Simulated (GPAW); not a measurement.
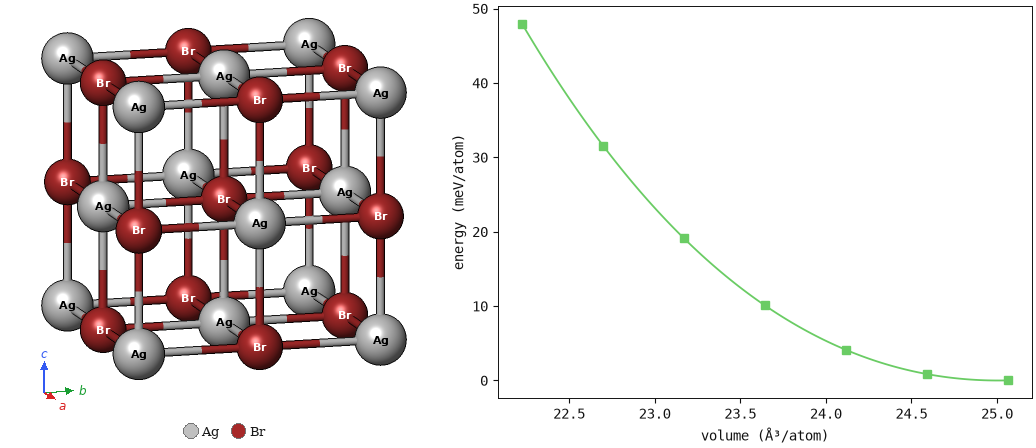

The plot gives the computed energy against volume for AgBr, space group Fm-3m (No. 225). The conventional cell is drawn beside the plot.

Cell as given: a = 4.059 Å, b = 4.059 Å, c = 4.059 Å, α = 60.00°, β = 60.00°, γ = 60.00°; 2 atoms.

Method: PAW DFT in plane waves, on a grid or in atomic orbitals, no spin polarisation; energies at scaled volumes of the given cell, shape and fractions fixed, counted from the fit's minimum, third-order Birch-Murnaghan fit (GPAW 26.7.0). Level: PBE.

```json
{"setting": "k mesh", "value": "7×7×7"}
{"setting": "occupations", "value": "Fermi–Dirac"}
{"setting": "smearing width", "value": "0.05 eV"}
{"setting": "potentials", "value": "GPAW PAW data sets (gpaw data 1.2.1)"}
{"setting": "wave cutoff", "value": "600 eV"}
{"setting": "program settings", "value": "basis pw"}
```

What equilibrium volume and bulk modulus follow from the curve?

A third-order Birch–Murnaghan fit gives V0 = 25.01 Å³/atom, B0 = 38.7 GPa and B′ = 5.4.

Keep in mind: the fit and the printed pressures don't fully agree, or the minimum lies near the end of the range.

The computed values:

```
volume (Å³/atom)  energy (meV/atom)
           22.23              47.94
           22.70              31.58
           23.17              19.11
           23.64              10.09
           24.12               4.12
           24.59               0.87
           25.06               0.02
```

Time and hardware: a run of the PBE equation of state behind this (2 atoms in its input) took 1.7 min on one thread of Arm Neoverse V1. The host was shared with other jobs.
